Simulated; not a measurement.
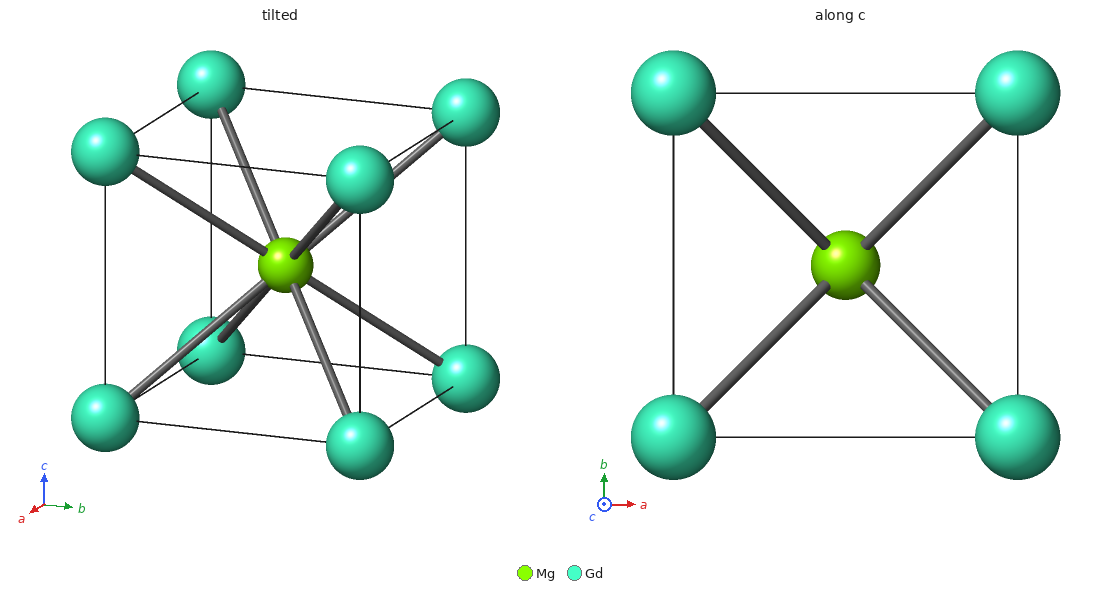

The image is a ball-and-stick drawing of a crystal, viewed slightly off an axis and along the c axis. The wireframe shows the conventional unit cell. Cell: a = 3.82 Å, b = 3.82 Å, c = 3.82 Å, α = 90.00°, β = 90.00°, γ = 90.00°.

About the cell: it is a structure as deposited in the Crystallography Open Database, scaled to 99.8 % of the listed volume, and it is unrelaxed. The program was used for an electronic-structure calculation on it.

Explain the picture.

Answer. The formula is GdMg. It belongs to space group Pm-3m (No. 221) and has a primitive cubic lattice. Its structure type: caesium chloride (CsCl, B2) type. Atoms per cell: 2 (1 Gd, 1 Mg). The Mg atoms are each bonded to eight Gd in a cubic arrangement at about 3.3 Å. Gd is linked to eight Mg in a cubic arrangement at about 3.3 Å. The bonds build a three-dimensional framework.

Level of theory and settings: DFT, PAW plane waves, PBE, cutoff 420 eV, k-points about 0.28 Å⁻¹ apart, Fermi-Dirac smearing of 0.1 eV, collinear spins.

Which atoms carry magnetic moments in this run, and how do they order?

Answer. The state reached is ferromagnetic. Sizes: Gd 7.2 μB; net moment 15.2 μB in the run's cell of 4 atoms.

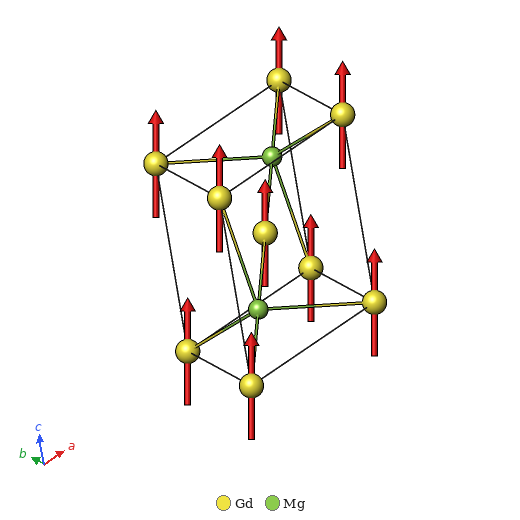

Site moments above 0.25 μB as arrows, small induced ones on non-metal atoms left out (red along the largest or up, blue against, purple across). The run's cell of 4 atoms is drawn, so axes and origin can differ from the first picture.

Predict the gap.

Answer. No gap: in this calculation bands cross the Fermi level.

What are the atomic charges by Bader's partition?

Answer. Gd +0.48 e; Mg -0.48 e.

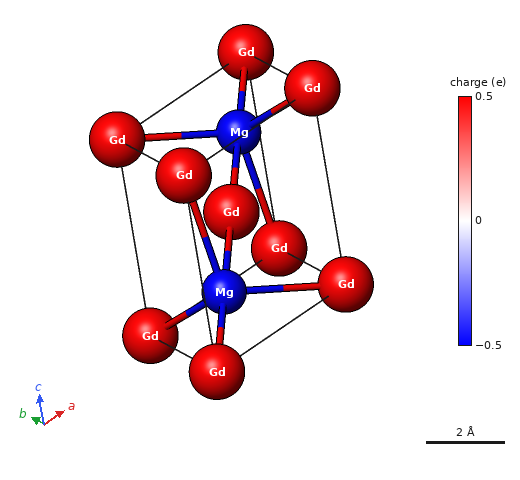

The atoms coloured by those charges. The run's cell of 4 atoms is drawn, so axes and origin can differ from the first picture.

Is the structure relaxed at this level of theory?

Answer. No. All forces vanish to within 0.01 eV/Å. The pressure is 0.6 GPa, so the cell would expand.

Cost: the run behind this (4 atoms in its input) took 56 s of wall time on one thread (processor not recorded). The program was a development build.
